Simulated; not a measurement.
System: SiNi₃, space group Pm-3m (No. 221).

Structure:
```xyz
4
Lattice="3.5085 0.0000 0.0000 0.0000 3.5085 0.0000 0.0000 0.0000 3.5085" Properties=species:S:1:pos:R:3 pbc="T T T"
Si    0.0000    0.0000    0.0000
Ni    0.0000    1.7542    1.7542
Ni    1.7542    0.0000    1.7542
Ni    1.7542    1.7542    0.0000
```

Computed with an electronic-structure code: harmonic phonon frequencies at the irreducible points of a q mesh with atoms at rest in the given cell, q in fractions of the reciprocal cell vectors, no long-range term at q = 0, imaginary frequencies are negative, the first points where there are many; plane waves with PAW datasets. Level: PBE, no spin polarisation.

- wave cutoff: 420 eV
- k mesh: 14×14×14
- occupations: Fermi–Dirac
- smearing width: 0.15 eV
- pressure: 0 GPa
- phonon method: linear response
- q mesh: 2×2×2

Describe the result: the phonon frequencies at several wave vectors (in fractions of the reciprocal vectors of the given cell).

No frequency is imaginary, so the structure is stable to these displacements at the wave vectors computed. The highest mode among the wave vectors computed lies at 339.5 cm⁻¹, at (−0.5 −0.5 −0.5).

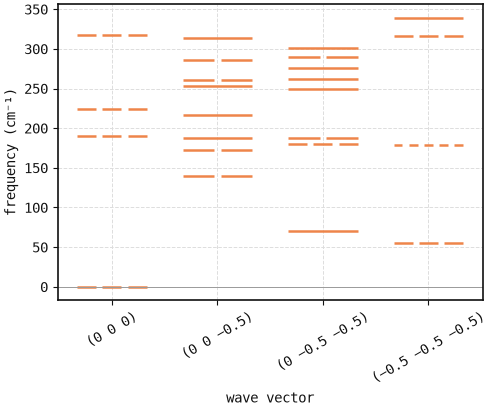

Imaginary frequencies are drawn as negative.

Limits of the calculation: levels loosely converged; metal sensitive to the k mesh; no spin polarisation, a magnetic state may lie lower.
